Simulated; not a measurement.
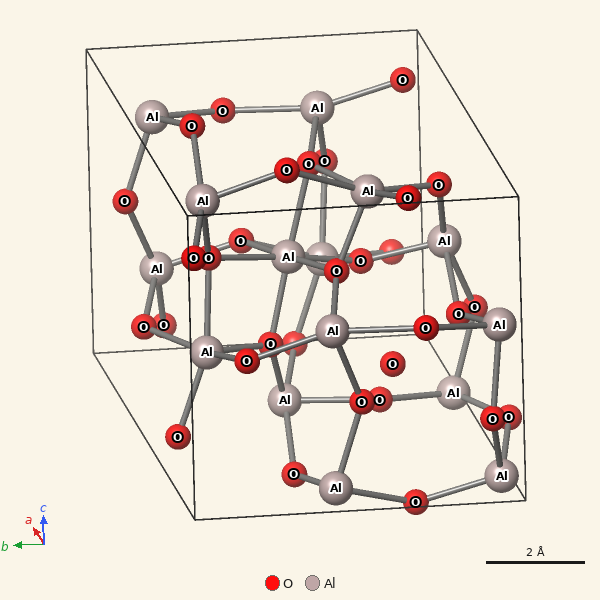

A ball-and-stick picture of a crystal structure, seen from a general direction. The supercell is outlined; an atom on or near a face, edge or corner is repeated at each equivalent position. The host is Al₂O₃, in a cell of 40 sites, and the cell is neutral.

> Describe the defect.

Oxygen on an aluminium site (an antisite). It has no bonds drawn to it. Some metal-metal contacts may not be counted.

Theory: DFT PBEsol, scalar-relativistic, plane waves, PAW. Numerical settings: a 420 eV plane-wave basis, k-points on a 2×2×2 grid, Gaussian smearing of 0.01 eV, collinear spins.

> Does the defect carry a magnetic moment?

Yes, a net moment of 1.0 μB per cell in this solution.

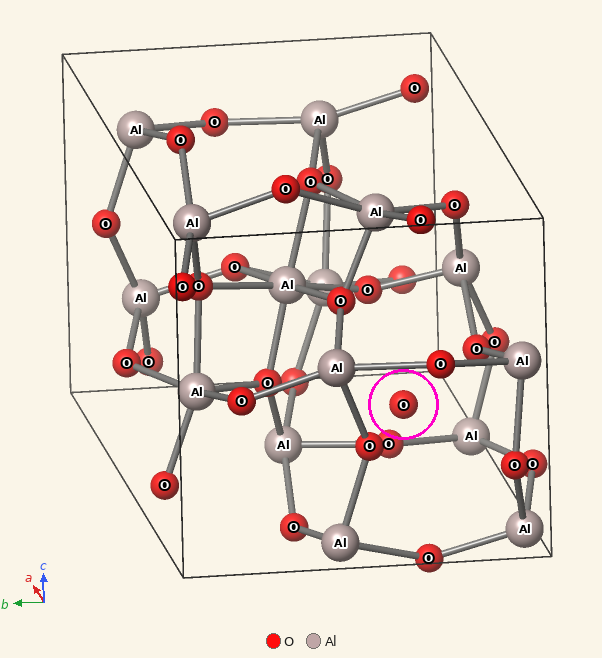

The same cell with a ring at the defect's site.

The atoms were relaxed in the host's cell with DFT PBEsol, scalar-relativistic, plane waves, PAW.

Cost: the PBEsol relaxation behind this (40 atoms in its input) took 3.3 min on 4 threads of Intel Xeon at 2.5 GHz (Skylake/Cascade Lake), with a peak memory of 1.2 GiB. The machine was shared, so the time is rough. The program was a development build.
